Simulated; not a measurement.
## Geometry relaxation, with input and output: Ti₃₂B (part 1 of 3)

- system: Ti₃₂B (defect cell, 33 atoms in the cell)
- method: DFT PBE, scalar-relativistic, plane waves, PAW, no spin polarisation

The structure derives from an entry of the Crystallography Open Database. It belongs to a series of runs on one base structure; here: B interstitial, charge +0, atoms relaxed at the host's cell.

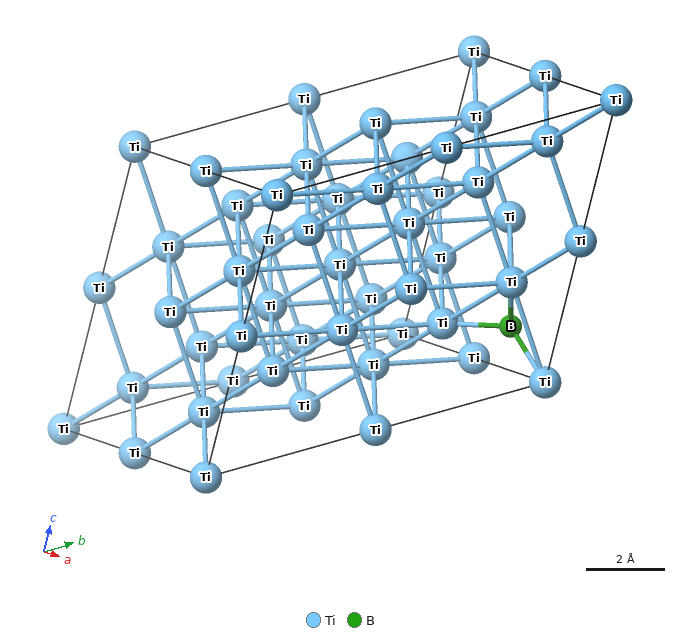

Fig. 1: The input geometry (ball-and-stick view of the cell of the calculation, seen slightly off an axis). An atom can appear more than once, as a periodic image. Near neighbours in the periodic cell (some may lie outside the picture): Ti has 8 Ti at 2.82 Å; Ti has 1 B at 1.82 to 2.93 Å and 8 Ti at 2.82 Å; B has 8 Ti at 1.82 to 2.93 Å.

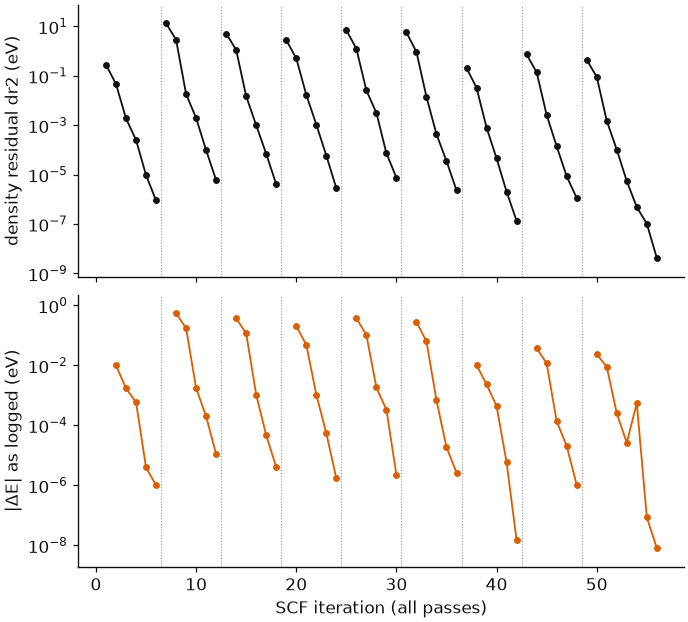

Fig. 2: Convergence of the self-consistent field: density residual dr2 and size of the energy change against the SCF iteration. The dotted lines part the SCF passes of the relaxation: geometry steps, rejected trials and re-solves on a re-selected basis. The 9 passes take 6 to 8 iterations each, 56 in all.

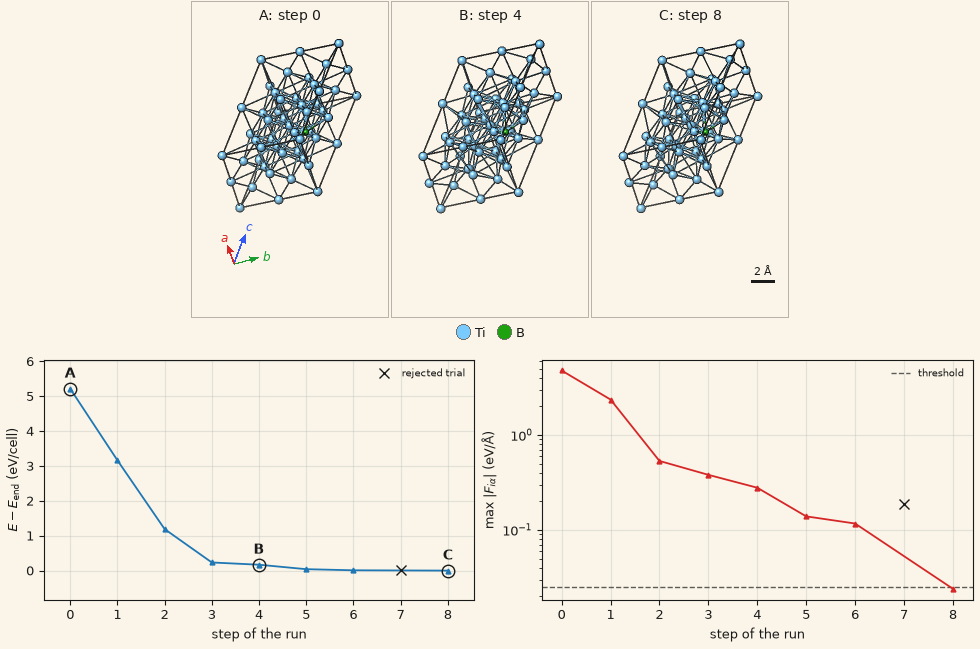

Fig. 3: Frames of the relaxation (ball-and-stick view of the cell of the calculation, seen at an oblique angle) above the curves, on which the letters mark them (the first geometry is step 0 here and step 1 in the log).

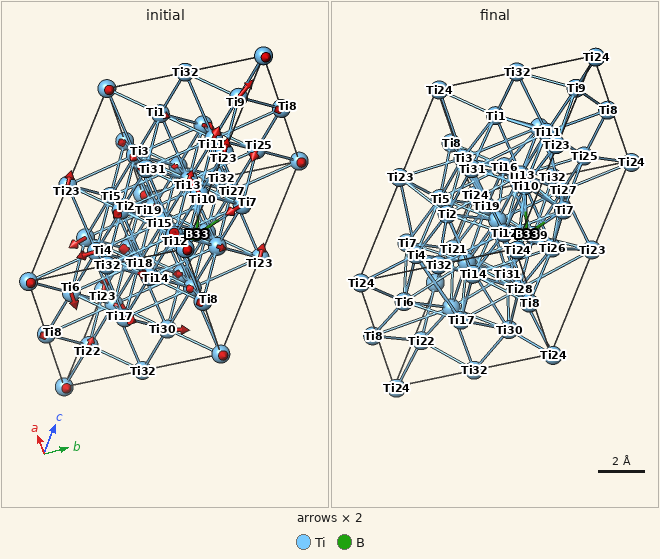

Fig. 4: Before (left) and after (right) the relaxation, at one scale (ball-and-stick view of the cell of the calculation, seen at an oblique angle). The red arrows give the displacements, magnified 2 times. The energy falls by 5.215 eV per cell of the calculation in 8 geometry steps. Largest force component: 4.8 eV/Å at the start, 0.024 eV/Å at the end. The line search rejected the trial step at point 7 (counted from 0) and went back. The largest moves, 0.51 Å, are those of Ti4, Ti7, Ti9 and Ti30. B stays in place. The cell stays as it was. Among the contacts that change: Ti16–Ti30 3.256 → 3.886 Å, Ti30–B33 2.934 → 2.427 Å, Ti10–Ti29 3.256 → 2.790 Å, Ti10–Ti12 2.819 → 3.271 Å. (Atoms are counted from 1 in the order of the input.)

The input that produced these results follows, with the program's output.

Input file:
```yaml
crystal:
  lattice:
    - [-6.5110110518, 0.0, -6.5110110518]
    - [-6.5110110518, 6.5110110518, 0.0]
    - [0.0, 6.5110110518, -6.5110110518]
  atoms:
    - { symbol: Ti, position: [0.875, 0.375, 0.875] }
    - { symbol: Ti, position: [0.875, 0.375, 0.375] }
    - { symbol: Ti, position: [0.75, 0.25, 0.75] }
    - { symbol: Ti, position: [0.75, 0.25, 0.25] }
    - { symbol: Ti, position: [0.625, 0.125, 0.625] }
    - { symbol: Ti, position: [0.625, 0.125, 0.125] }
    - { symbol: Ti, position: [0.5, 0.0, 0.5] }
    - { symbol: Ti, position: [0.5, 0.0, 0.0] }
    - { symbol: Ti, position: [0.875, 0.875, 0.875] }
    - { symbol: Ti, position: [0.875, 0.875, 0.375] }
    - { symbol: Ti, position: [0.75, 0.75, 0.75] }
    - { symbol: Ti, position: [0.75, 0.75, 0.25] }
    - { symbol: Ti, position: [0.625, 0.625, 0.625] }
    - { symbol: Ti, position: [0.625, 0.625, 0.125] }
    - { symbol: Ti, position: [0.5, 0.5, 0.5] }
    - { symbol: Ti, position: [0.375, 0.375, 0.875] }
    - { symbol: Ti, position: [0.5, 0.5, 0.0] }
    - { symbol: Ti, position: [0.375, 0.375, 0.375] }
    - { symbol: Ti, position: [0.25, 0.25, 0.75] }
    - { symbol: Ti, position: [0.25, 0.25, 0.25] }
    - { symbol: Ti, position: [0.125, 0.125, 0.625] }
    - { symbol: Ti, position: [0.125, 0.125, 0.125] }
    - { symbol: Ti, position: [0.0, 0.0, 0.5] }
    - { symbol: Ti, position: [0.0, 0.0, 0.0] }
    - { symbol: Ti, position: [0.375, 0.875, 0.875] }
    - { symbol: Ti, position: [0.375, 0.875, 0.375] }
    - { symbol: Ti, position: [0.25, 0.75, 0.75] }
    - { symbol: Ti, position: [0.25, 0.75, 0.25] }
    - { symbol: Ti, position: [0.125, 0.625, 0.625] }
    - { symbol: Ti, position: [0.125, 0.625, 0.125] }
    - { symbol: Ti, position: [0.0, 0.5, 0.5] }
    - { symbol: Ti, position: [0.0, 0.5, 0.0] }
    - { symbol: B, position: [0.8125, 0.9375, 0.1875] }
basis:
  ecutwfc: 420
  xc_grid: 2
kpoints:
  mp_grid: { grid: [4, 4, 4], shift: [0.0, 0.0, 0.0] }
hamiltonian:
  xc: pbe
scf:
  occupations: { method: gaussian, width: 0.1 }
output:
  forces: true
  stress: false
  eigenvalues: true
relax:
  adjacent_minimum: "off"
  f_tol: 0.025
  max_steps: 45
```

Launched with:
```bash
dft run input.yaml --threads 4 --pin off --max-ram 10240MiB --backend cpu --events-out ev --progress --plain --runs-dir out
```

The program's output:
```
Engine: dft, aarch64-unknown-linux-gnu
Pseudopotentials: kind: paw
Pseudopotential: Ti, paw, valence charge 12, recommended cutoff 420 eV (normal), Ti.paw
Pseudopotential: B, paw, valence charge 3, recommended cutoff 420 eV (normal), B.paw
Functional definition: PBE
  parameter kappa = 0.804
  parameter beta = 0.06672455060314922
  exchange = pbe_x(kappa = kappa, mu = beta*pi^2/3)
  correlation = pbe_c(beta = beta)
Crystal: 33 atoms, lattice volume = 552.046 Å³
Basis set: ecut = 420 eV, 10849 PW (Γ), exchange–correlation on 128×128×128 points (8 copies of the dense FFT grid, shifted against one another)
Bands: 233, of which v1, the nominal top of the filled ones, is band 194 counted from 1 (193 counted from 0)
Symmetry: 8 space group operations
Space group: I-42m (ITA 121), of the structure as read, at distance tolerance 8.2e-5 Å
k-points: 13 of 64 (time reversal used)
Non-local potential: Ti, projectors of the file, l = 0: 3, l = 1: 2, l = 2: 3, l = 3: 1
Non-local potential: B, projectors of the file, l = 0: 2, l = 1: 2, l = 2: 1
PAW form: soft (Blöchl's): semilocal exchange-correlation on the pseudo side does not see the compensation charge
PAW one-centre angular grid: Ti, 590 points (default); XC on 64 Gauss nodes
PAW one-centre angular grid: B, 110 points (default); XC on 64 Gauss nodes
Initial density: superposition of atomic densities (neutral atoms: chi_scale 0, normalization atom), corrected by the library's trained network
Initial wavefunctions: pseudopotential atomic-orbital guess
Functional: x = pbe(κ = 0.804, μ = 0.2195149727645171), c = pbe(β = 0.06672455060314922)
SCF iter   1: F=—  HF=-80138.832074 eV  |F-HF|=—  |Δ(HF+E_count)|=         —  Δρ=5.35e-3  dr2=2.82e-1  ethr=1.77e-3  ⟨swp⟩=8.9  Hψ=13660  notcnv=0
preconditioner: auto → Kerker (q_TF=auto, 2.571 Å⁻¹)  [metal: Δε(μ)=0.002 eV  Ē_g=2.354 eV  σ=0.100 eV  W_gap=0.01  n_scr=168 (ndim 8)  ℏωp=18.1 eV  f_vac=0.000  D(μ)=72.48/eV (n_scr^D=1066)]
SCF iter   2: F=—  HF=-80138.822167 eV  |F-HF|=—  |Δ(HF+E_count)|=   9.91e-3  Δρ=2.44e-3  dr2=4.65e-2  ethr=7.30e-5  ⟨swp⟩=1.9  Hψ=3840  notcnv=0
SCF iter   3: F=—  HF=-80138.820461 eV  |F-HF|=—  |Δ(HF+E_count)|=   1.71e-3  Δρ=6.35e-4  dr2=1.87e-3  ethr=1.20e-5  ⟨swp⟩=1.9  Hψ=3321  notcnv=0
SCF iter   4: F=—  HF=-80138.821050 eV  |F-HF|=—  |Δ(HF+E_count)|=   5.88e-4  Δρ=2.30e-4  dr2=2.53e-4  ethr=4.82e-7  ⟨swp⟩=2.0  Hψ=3780  notcnv=0
iter 5 did not close the SCF: its close was put off for the readings that it lacked (scf_convergence_deferred on its scf_iter line)
SCF iter   5: F=-80138.821041 eV  HF=-80138.821046 eV  |F-HF|=4.87e-6  |Δ(HF+E_count)|=   3.92e-6  Δρ=4.11e-5  dr2=9.54e-6  ethr=6.53e-8  ⟨swp⟩=2.0  Hψ=3733  notcnv=0
SCF iter   6: F=-80138.821044 eV  HF=-80138.821045 eV  |F-HF|=6.15e-7  |Δ(HF+E_count)|=   9.97e-7  Δρ=1.20e-5  dr2=8.91e-7  ethr=2.46e-9  ⟨swp⟩=9.9  Hψ=11527  notcnv=0
SCF 1 converged in 6 iterations: F = -80138.821044 eV  dr2 = 8.91e-7
  greatest PAW one-centre occupation: 0.999 electrons in one spin orbital (limit 2), on the Ti atom at site 30 (counted from 0), in its partial waves of l = 0
relax step   1: F+E_penalty+E_count = -80138.82104398 eV  Δ(F+E_penalty+E_count) = +0.000e0 eV  max|allowed force component| = 4.781e0 eV/Å  Δτ_max = 0.0000 Å  (6 SCF iters, dr2 threshold 1.56e-5 eV, accepted)
Initial density: handed on by an earlier stage of this run
Initial wavefunctions: those handed on with the density
SCF iter   1: F=—  HF=-80141.587465 eV  |F-HF|=—  |Δ(HF+E_count)|=         —  Δρ=2.18e-2  dr2=1.33e1  ethr=3.10e-3  ⟨swp⟩=3.2  Hψ=6251  notcnv=0  defer=74
preconditioner: auto → Kerker (q_TF=auto, 2.571 Å⁻¹)  [metal: Δε(μ)=0.004 eV  Ē_g=2.348 eV  σ=0.100 eV  W_gap=0.02  n_scr=168 (ndim 8)  ℏωp=18.1 eV  f_vac=0.000  D(μ)=70.19/eV (n_scr^D=964)]
SCF iter   2: F=—  HF=-80141.047698 eV  |F-HF|=—  |Δ(HF+E_count)|=   5.40e-1  Δρ=9.97e-3  dr2=2.87e0  ethr=3.10e-3  ⟨swp⟩=1.0  Hψ=3484  notcnv=0  defer=118
SCF iter   3: F=—  HF=-80140.875916 eV  |F-HF|=—  |Δ(HF+E_count)|=   1.72e-1  Δρ=1.53e-3  dr2=1.82e-2  ethr=7.42e-4  ⟨swp⟩=2.0  Hψ=3886  notcnv=0  defer=171
SCF iter   4: F=—  HF=-80140.874184 eV  |F-HF|=—  |Δ(HF+E_count)|=   1.73e-3  Δρ=4.39e-4  dr2=1.95e-3  ethr=4.69e-6  ⟨swp⟩=2.0  Hψ=4332  notcnv=0  defer=177
SCF iter   5: F=—  HF=-80140.873985 eV  |F-HF|=—  |Δ(HF+E_count)|=   1.98e-4  Δρ=1.17e-4  dr2=9.72e-5  ethr=5.03e-7  ⟨swp⟩=2.0  Hψ=3724  notcnv=0  defer=177
SCF iter   6: F=-80140.873971 eV  HF=-80140.873975 eV  |F-HF|=3.50e-6  |Δ(HF+E_count)|=   1.09e-5  Δρ=2.87e-5  dr2=5.87e-6  ethr=2.51e-8  ⟨swp⟩=13.5  Hψ=11910  notcnv=0
SCF 2 converged in 6 iterations: F = -80140.873971 eV  dr2 = 5.87e-6
[... from here on the iterations of each SCF are left out, up to the last one ...]
relax step   2: F+E_penalty+E_count = -80140.87397103 eV  Δ(F+E_penalty+E_count) = -2.053e0 eV  max|allowed force component| = 2.364e0 eV/Å  Δτ_max = 0.1230 Å  (6 SCF iters, dr2 threshold 1.00e-4 eV, accepted)
preconditioner: auto → Kerker (q_TF=auto, 2.571 Å⁻¹)  [metal: Δε(μ)=0.002 eV  Ē_g=2.377 eV  σ=0.100 eV  W_gap=0.01  n_scr=168 (ndim 8)  ℏωp=18.1 eV  f_vac=0.000  D(μ)=62.55/eV (n_scr^D=892)]
SCF 3 converged in 6 iterations: F = -80142.845886 eV  dr2 = 4.05e-6
relax step   3: F+E_penalty+E_count = -80142.84588614 eV  Δ(F+E_penalty+E_count) = -1.972e0 eV  max|allowed force component| = 5.332e-1 eV/Å  Δτ_max = 0.1952 Å  (6 SCF iters, dr2 threshold 1.00e-4 eV, accepted)
preconditioner: auto → Kerker (q_TF=auto, 2.571 Å⁻¹)  [metal: Δε(μ)=0.005 eV  Ē_g=2.445 eV  σ=0.100 eV  W_gap=0.03  n_scr=168 (ndim 8)  ℏωp=18.1 eV  f_vac=0.000  D(μ)=54.56/eV (n_scr^D=724)]
SCF 4 converged in 6 iterations: F = -80143.802848 eV  dr2 = 2.81e-6
relax step   4: F+E_penalty+E_count = -80143.80284815 eV  Δ(F+E_penalty+E_count) = -9.570e-1 eV  max|allowed force component| = 3.805e-1 eV/Å  Δτ_max = 0.2000 Å  (6 SCF iters, dr2 threshold 1.78e-5 eV, accepted)
preconditioner: auto → Kerker (q_TF=auto, 2.571 Å⁻¹)  [metal: Δε(μ)=0.005 eV  Ē_g=2.455 eV  σ=0.100 eV  W_gap=0.03  n_scr=168 (ndim 8)  ℏωp=18.1 eV  f_vac=0.000  D(μ)=53.19/eV (n_scr^D=644)]
SCF 5 converged in 6 iterations: F = -80143.867548 eV  dr2 = 7.51e-6
relax step   5: F+E_penalty+E_count = -80143.86754821 eV  Δ(F+E_penalty+E_count) = -6.470e-2 eV  max|allowed force component| = 2.785e-1 eV/Å  Δτ_max = 0.2000 Å  (6 SCF iters, dr2 threshold 9.05e-6 eV, accepted)
preconditioner: auto → Kerker (q_TF=auto, 2.571 Å⁻¹)  [metal: Δε(μ)=0.005 eV  Ē_g=2.425 eV  σ=0.100 eV  W_gap=0.03  n_scr=168 (ndim 8)  ℏωp=18.1 eV  f_vac=0.000  D(μ)=53.65/eV (n_scr^D=700)]
SCF 6 converged in 6 iterations: F = -80143.995329 eV  dr2 = 2.30e-6
relax step   6: F+E_penalty+E_count = -80143.99532950 eV  Δ(F+E_penalty+E_count) = -1.278e-1 eV  max|allowed force component| = 1.390e-1 eV/Å  Δτ_max = 0.1427 Å  (6 SCF iters, dr2 threshold 3.95e-5 eV, accepted)
preconditioner: auto → Kerker (q_TF=auto, 2.571 Å⁻¹)  [metal: Δε(μ)=0.004 eV  Ē_g=2.436 eV  σ=0.100 eV  W_gap=0.02  n_scr=168 (ndim 8)  ℏωp=18.1 eV  f_vac=0.000  D(μ)=51.17/eV (n_scr^D=644)]
SCF 7 converged in 6 iterations: F = -80144.027190 eV  dr2 = 1.34e-7
relax step   7: F+E_penalty+E_count = -80144.02718972 eV  Δ(F+E_penalty+E_count) = -3.186e-2 eV  max|allowed force component| = 1.168e-1 eV/Å  Δτ_max = 0.0291 Å  (6 SCF iters, dr2 threshold 4.82e-6 eV, accepted)
preconditioner: auto → Kerker (q_TF=auto, 2.571 Å⁻¹)  [metal: Δε(μ)=0.003 eV  Ē_g=2.438 eV  σ=0.100 eV  W_gap=0.01  n_scr=168 (ndim 8)  ℏωp=18.1 eV  f_vac=0.000  D(μ)=49.95/eV (n_scr^D=608)]
SCF 8 converged in 6 iterations: F = -80144.014782 eV  dr2 = 1.12e-6
relax step   8: F+E_penalty+E_count = -80144.01478244 eV  Δ(F+E_penalty+E_count) = +1.241e-2 eV  max|allowed force component| = 1.891e-1 eV/Å  Δτ_max = 0.0374 Å  (6 SCF iters, dr2 threshold 3.40e-6 eV, rejected (line search))
```

Timing: the PBE relaxation behind this (33 atoms in its input) took 15 min of wall time on 4 threads of Arm Neoverse V1, with a peak memory of 3.3 GiB. The machine was shared, so the time is rough. The program was a development build.
